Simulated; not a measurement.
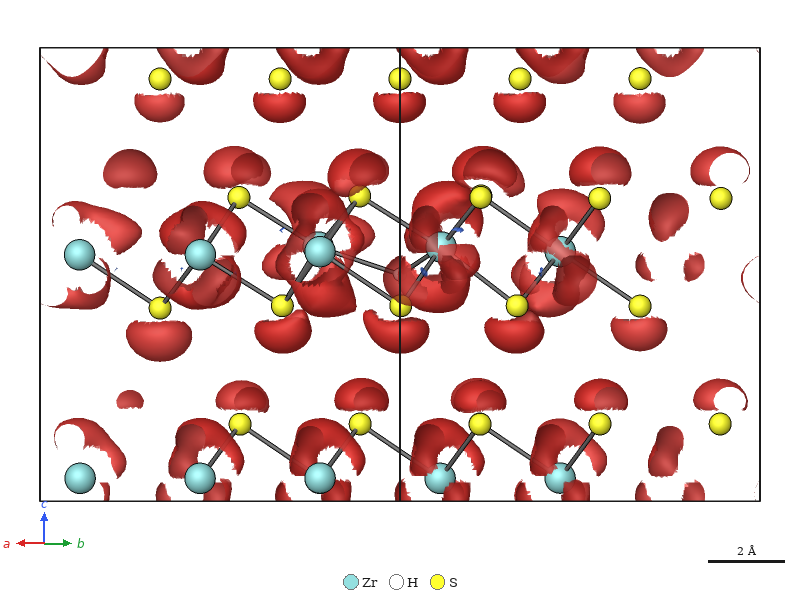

*H on a sulfur site in ZrS2 (54-site supercell, charge −1 at the neutral defect's positions). Change of density from the neutral defect, for each electron added, positive where density is gained: red surfaces at +0.0015 and blue ones at −0.0015 1/Å³, in the supercell (defect at the centre) seen along [110] (the regions close to the nuclei are left out). Cores are masked to 1.0 Å (Zr), 0.4 Å (H) and 0.7 Å (S).*

Host space group P-3m1; k mesh 3×3×1, Gaussian smearing of 0.05 eV; spin-polarised; the charge is compensated by a uniform background, with no correction for the cell's size. The H atom has relaxed 0.8 Å away from where it was put; distances are from its end position. The host cell comes from a database of computed structures, not from a measurement. The defect started at one place with small seeded moments; other sites and spin states weren't tried.

These are results of DFT PBE, scalar-relativistic, plane waves, PAW, not measurements.

In a PAW calculation such maps are meaningful between the atoms, not at the nuclei.

> Does the defect hold the charge?

The map is the change of the whole density, so it holds the host's screening as well as the carrier: under 10 % of it stands above the even share that like atoms far from the site hold, and under 10 % lies on the four atoms within 2.4 Å of the site, out of 54.
Shares are sums over atomic cells sized by the Bader volumes.
Neither charge state keeps a moment in this calculation; in the one with an odd electron count both spins share partly filled bands, which isn't shown to be the ground state.
The charged cell has no gap at its Fermi level and the moment changes by less than the charge: the charge is exchanged largely with partly filled bands or levels, so in this small cell it isn't a clean charge state of the defect, whatever the isolated defect does.
The neutral cell has no gap at its Fermi level: its highest electrons sit in a partly filled band, so moments needn't be whole; PBE's narrow gaps, its spreading of carriers and the small cell can add to this.

Run times: 3.8 min (charged defect), 9.1 s (perfect supercell) and 4 min (neutral defect), on 8 threads of Arm Neoverse V2, with other jobs on the host.
